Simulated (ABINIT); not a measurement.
## Positron calculation, with input and output: AlPt3 (part 1 of 2)

System: AlPt3 (4 atoms in the cell).
Method: Kohn-Sham DFT of a periodic cell, LDA, JTH PAW LDA v2.0, no spin polarisation (ABINIT 10.8.3).

The structure derives from a Materials Project entry.

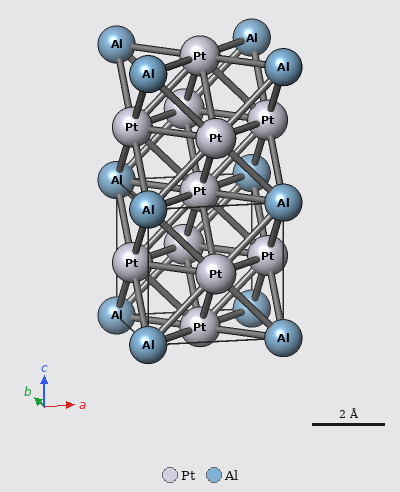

Figure 1. The input geometry (ball-and-stick view of the cell of the calculation, repeated 1 × 1 × 2, seen slightly off an axis).

Summary

| quantity | value |
| --- | --- |
| outcome | converged |
| space group (tolerance 0.01 Å) | Pm-3m (221) |
| electrons treated | 33 |
| free energy | −2280.1771 eV |
| positron lifetime (one of the program's estimates) | 111.5 ps |
| Fermi energy of the self-consistent step | 9.602 eV |
| gap on the k-point mesh | none (metallic) |
| pressure | −10.11 GPa |
| largest force (length of the vector) | under 0.001 eV/Å |
| hardware | 1 thread of Arm Neoverse V1, 24 GiB of memory available, shared host |
| wall time | 11 s |
| peak memory | 0.08 GiB |

Notes

Points of doubt noted for this run: cutoff too low for stress; PAW basis incomplete for positron. Spin–orbit coupling is left out, which matters for Pt. The cell is under a tension of 10.1 GPa at this level, so it is not at its volume of zero pressure.

The input
```
# Datasets
ndtset 2

# Pseudopotentials
pp_dirpath "./"
pseudos "Pt.LDA_PW-JTH.xml, Al.LDA_PW-JTH.xml"

# Structure
acell 3.88993174 3.88993174 3.88993174 Angstrom
rprim
     1.0000000000     0.0000000000     0.0000000000
     0.0000000000     1.0000000000     0.0000000000
     0.0000000000     0.0000000000     1.0000000000
ntypat 2
znucl 78 13
natom 4
typat 1 1 1 2
xred
            1/2            0.0            1/2
            1/2            1/2            0.0
            0.0            1/2            1/2
            0.0            0.0            0.0

# Plane-wave basis
ecut 326.536635 eV
pawecutdg 24.0

# Exchange and correlation
ixc 7

# SCF cycle
nstep 80

# Output
iomode 3
prteig 0
prtebands 0
prtwf 0

# Dataset 1: electrons
kptopt1 1
ngkpt1 5 5 5
nshiftk1 1
shiftk1 0.0 0.0 0.0
nband1 21
occopt1 6
tsmear1 0.00734986
tolvrs1 1.0e-10
prtden1 1

# Dataset 2: positron in the electrons' density
positron2 1
ixcpositron2 31
getden2 1
kptopt2 0
nkpt2 1
kpt2 0.0 0.0 0.0
nband2 1
occopt2 2
occ2 1.0
posocc2 1.0
toldfe2 1.0e-7
nline2 10
nnsclo2 2
optforces2 0
optstress2 0
prtden2 0
```

Command:
```bash
abinit run.abi > log 2>&1
```

The program's output
```
.Version 10.8.3 of ABINIT
 DATASET    1 : space group Pm -3 m (#221); Bravais cP (primitive cubic)
================================================================================
 Values of the parameters that define the memory need for DATASET  1.
     intxc =       0    ionmov =       0      iscf =      17    lmnmax =      18
     lnmax =       6     mgfft =      24  mpssoang =       3    mqgrid =    3001
     natom =       4  nloc_mem =       2    nspden =       1   nspinor =       1
    nsppol =       1      nsym =      48    n1xccc =       1    ntypat =       2
    occopt =       6   xclevel =       1
       mpw =         800          nfft =       13824          nkpt =          10
 PAW method is used; the additional fine FFT grid is defined by:
   mgfftf=        36    nfftf =     46656
================================================================================
================================================================================

 DATASET    2 : space group Pm -3 m (#221); Bravais cP (primitive cubic)
================================================================================
 Values of the parameters that define the memory need for DATASET  2.
     intxc =       0    ionmov =       0      iscf =      17    lmnmax =      18
     lnmax =       6     mgfft =      24  mpssoang =       3    mqgrid =    3001
     natom =       4  nloc_mem =       2    nspden =       1   nspinor =       1
    nsppol =       1      nsym =      48    n1xccc =       1    ntypat =       2
    occopt =       2   xclevel =       1
       mpw =         376          nfft =       13824          nkpt =           1
 PAW method is used; the additional fine FFT grid is defined by:
   mgfftf=        36    nfftf =     46656
================================================================================
================================================================================

--------------------------------------------------------------------------------
------------- Echo of variables that govern the present computation ------------
--------------------------------------------------------------------------------
 -outvars: echo values of preprocessed input variables --------
            acell      7.3509056371E+00  7.3509056371E+00  7.3509056371E+00 Bohr
              amu      1.95080000E+02  2.69815390E+01
             ecut      1.20000000E+01 Hartree
           getden1          0
           getden2          1
              ixc           7
      ixcpositron1          1
      ixcpositron2         31
           jdtset        1    2
           kptopt1          1
           kptopt2          0
         kptrlatt        5    0    0      0    5    0      0    0    5
          kptrlen1     3.67545282E+01
          kptrlen2     3.00000000E+01
            natom           4
            nband1         21
            nband2          1
           ndtset           2
            ngfft          24      24      24
          ngfftdg          36      36      36
             nkpt1         10
             nkpt2          1
            nline1          4
            nline2         10
           nnsclo1          0
           nnsclo2          2
            nstep          80
             nsym          48
           ntypat           2
           occopt1          6
           occopt2          2
        optforces1          2
        optforces2          0
        optstress1          1
        optstress2          0
        pawecutdg      2.40000000E+01 Hartree
         positron1          0
         positron2          1
           prtden1          1
           prtden2          0
        prtebands           0
           prteig           0
            prtwf           0
           shiftk1     0.00000000E+00  0.00000000E+00  0.00000000E+00
           shiftk2     5.00000000E-01  5.00000000E-01  5.00000000E-01
          spgroup         221
           toldfe1     0.00000000E+00 Hartree
           toldfe2     1.00000000E-07 Hartree
           tolvrs1     1.00000000E-10
           tolvrs2     0.00000000E+00
           tsmear1     7.34986000E-03 Hartree
           tsmear2     1.00000000E-02 Hartree
            typat      1  1  1  2
           useylm           1
           xangst      1.9449658700E+00  0.0000000000E+00  1.9449658700E+00
                       1.9449658700E+00  1.9449658700E+00  0.0000000000E+00
                       0.0000000000E+00  1.9449658700E+00  1.9449658700E+00
                       0.0000000000E+00  0.0000000000E+00  0.0000000000E+00
            xcart      3.6754528185E+00  0.0000000000E+00  3.6754528185E+00
                       3.6754528185E+00  3.6754528185E+00  0.0000000000E+00
                       0.0000000000E+00  3.6754528185E+00  3.6754528185E+00
                       0.0000000000E+00  0.0000000000E+00  0.0000000000E+00
             xred      5.0000000000E-01  0.0000000000E+00  5.0000000000E-01
                       5.0000000000E-01  5.0000000000E-01  0.0000000000E+00
                       0.0000000000E+00  5.0000000000E-01  5.0000000000E-01
                       0.0000000000E+00  0.0000000000E+00  0.0000000000E+00
            znucl       78.00000   13.00000

================================================================================

 chkinp: Checking input parameters for consistency, jdtset=   1.

 chkinp: Checking input parameters for consistency, jdtset=   2.

================================================================================
== DATASET  1 ==================================================================

--- !DatasetInfo
iteration_state: {dtset: 1, }
dimensions: {natom: 4, nkpt: 10, mband: 21, nsppol: 1, nspinor: 1, nspden: 1, mpw: 800, }
cutoff_energies: {ecut:  12.0, pawecutdg:  24.0, }
electrons: {nelect:   3.30000000E+01, charge:   0.00000000E+00, occopt:   6.00000000E+00, tsmear:   7.34986000E-03, }
meta: {optdriver: 0, ionmov: 0, optcell: 0, iscf: 17, paral_kgb: 0, }
...

 Exchange-correlation functional for the present dataset will be:
  LDA: Perdew-Wang 92 LSD fit to Ceperley-Alder data - ixc=7
  J.P.Perdew and Y.Wang, PRB 45, 13244 (1992)

 Real(R)+Recip(G) space primitive vectors, cartesian coordinates (Bohr,Bohr^-1):
 R(1)=  7.3509056  0.0000000  0.0000000  G(1)=  0.1360377  0.0000000  0.0000000
 R(2)=  0.0000000  7.3509056  0.0000000  G(2)=  0.0000000  0.1360377  0.0000000
 R(3)=  0.0000000  0.0000000  7.3509056  G(3)=  0.0000000  0.0000000  0.1360377
 Unit cell volume ucvol=  3.9721217E+02 bohr^3
 Angles (23,13,12)=  9.00000000E+01  9.00000000E+01  9.00000000E+01 degrees

 Coarse grid specifications (used for wave-functions):

 getcut: wavevector=  0.0000  0.0000  0.0000  ngfft=  24  24  24
         ecut(hartree)=     12.000   => boxcut(ratio)=   2.09370

 Fine grid specifications (used for densities):

 getcut: wavevector=  0.0000  0.0000  0.0000  ngfft=  36  36  36
         ecut(hartree)=     24.000   => boxcut(ratio)=   2.22071

 getcut : COMMENT -
  Note that boxcut > 2.2 ; recall that boxcut=Gcut(box)/Gcut(sphere) = 2
  is sufficient for exact treatment of convolution.
  Such a large boxcut is a waste : you could raise ecut
  e.g. ecut=   29.589189 Hartrees makes boxcut=2

--- Pseudopotential description ------------------------------------------------
- pspini: atom type   1  psp file is ./Pt.LDA_PW-JTH.xml
 Pseudopotential format is: paw10
 basis_size (lnmax)=  6 (lmn_size= 18), orbitals=   0   0   1   1   2   2
 Spheres core radius: rc_sph= 2.51621648
 Shapefunction is SIN type: shapef(r)=[sin(pi*r/rshp)/(pi*r/rshp)]**2
 Radius for shape functions =  2.25451594
 Compensation charge density is not taken into account in XC energy/potential

- pspini: atom type   2  psp file is ./Al.LDA_PW-JTH.xml
 Pseudopotential format is: paw10
 basis_size (lnmax)=  4 (lmn_size=  8), orbitals=   0   0   1   1
 Spheres core radius: rc_sph= 1.90363307
 Shapefunction is SIN type: shapef(r)=[sin(pi*r/rshp)/(pi*r/rshp)]**2
 Radius for shape functions =  1.60786206
 Compensation charge density is not taken into account in XC energy/potential

   2.88541686E+03                                ecore*ucvol(ha*bohr**3)
--------------------------------------------------------------------------------

================================================================================

--- !BeginCycle
iteration_state: {dtset: 1, }
solver: {iscf: 17, nstep: 80, nline: 4, wfoptalg: 10, }
tolerances: {tolvrs: 1.00E-10, }
...

     iter   Etot(hartree)      deltaE(h)  residm     nres2
 ETOT  1  -83.584057877711    -8.358E+01 1.033E-01 1.815E+01
 ETOT  2  -83.954891901400    -3.708E-01 2.470E-02 1.358E+01
 ETOT  3  -83.787419790675     1.675E-01 5.451E-03 8.658E-01
 ETOT  4  -83.794272244461    -6.852E-03 1.810E-03 6.378E-02
 ETOT  5  -83.795196668520    -9.244E-04 7.534E-04 4.943E-02
 ETOT  6  -83.794979120153     2.175E-04 2.639E-04 1.266E-02
 ETOT  7  -83.794953293034     2.583E-05 3.268E-04 5.641E-05
 ETOT  8  -83.794964146572    -1.085E-05 1.403E-04 7.132E-05
 ETOT  9  -83.794964248408    -1.018E-07 1.990E-04 1.053E-05
 ETOT 10  -83.794964253896    -5.488E-09 8.232E-05 2.909E-06
 ETOT 11  -83.794964257405    -3.509E-09 1.437E-04 5.514E-08
 ETOT 12  -83.794964260230    -2.825E-09 5.719E-05 1.296E-07
 ETOT 13  -83.794964259622     6.083E-10 1.022E-04 2.854E-08
 ETOT 14  -83.794964259480     1.422E-10 3.913E-05 3.937E-09
 ETOT 15  -83.794964259479     9.948E-13 7.073E-05 1.155E-10
 ETOT 16  -83.794964259480    -1.066E-12 2.627E-05 2.773E-11

 At SCF step   16       nres2   =  2.77E-11 < tolvrs=  1.00E-10 =>converged.

 Cartesian components of stress tensor (hartree/bohr^3)
  sigma(1 1)=  3.43607986E-04  sigma(3 2)=  0.00000000E+00
  sigma(2 2)=  3.43607986E-04  sigma(3 1)=  0.00000000E+00
  sigma(3 3)=  3.43607986E-04  sigma(2 1)=  0.00000000E+00

--- !ResultsGS
iteration_state: {dtset: 1, }
comment   : Summary of ground state results
lattice_vectors:
- [  7.3509056,   0.0000000,   0.0000000, ]
- [  0.0000000,   7.3509056,   0.0000000, ]
- [  0.0000000,   0.0000000,   7.3509056, ]
lattice_lengths: [   7.35091,    7.35091,    7.35091, ]
lattice_angles: [ 90.000,  90.000,  90.000, ] # degrees, (23, 13, 12)
lattice_volume:   3.9721217E+02
convergence: {deltae: -1.066E-12, res2:  2.773E-11, residm:  2.627E-05, diffor: null, }
etotal    :  -8.37949643E+01
entropy   :   0.00000000E+00
fermie    :   3.52850396E-01
cartesian_stress_tensor: # hartree/bohr^3
- [  3.43607986E-04,   0.00000000E+00,   0.00000000E+00, ]
- [  0.00000000E+00,   3.43607986E-04,   0.00000000E+00, ]
- [  0.00000000E+00,   0.00000000E+00,   3.43607986E-04, ]
pressure_GPa:  -1.0109E+01
xred      :
- [  5.0000E-01,   0.0000E+00,   5.0000E-01, Pt]
- [  5.0000E-01,   5.0000E-01,   0.0000E+00, Pt]
- [  0.0000E+00,   5.0000E-01,   5.0000E-01, Pt]
- [  0.0000E+00,   0.0000E+00,   0.0000E+00, Al]
cartesian_forces: # hartree/bohr
- [ -0.00000000E+00,  -0.00000000E+00,  -0.00000000E+00, ]
- [ -0.00000000E+00,  -0.00000000E+00,  -0.00000000E+00, ]
- [ -0.00000000E+00,  -0.00000000E+00,  -0.00000000E+00, ]
- [ -0.00000000E+00,  -0.00000000E+00,  -0.00000000E+00, ]
force_length_stats: {min:   0.00000000E+00, max:   0.00000000E+00, mean:   0.00000000E+00, }
...

 Integrated electronic density in atomic spheres:
 ------------------------------------------------
 Atom  Sphere_radius  Integrated_density
    1        2.51622          8.69848858
    2        2.51622          8.69848858
    3        2.51622          8.69848858
    4        1.90363          0.71713730

================================================================================

 ----iterations are completed or convergence reached----
```
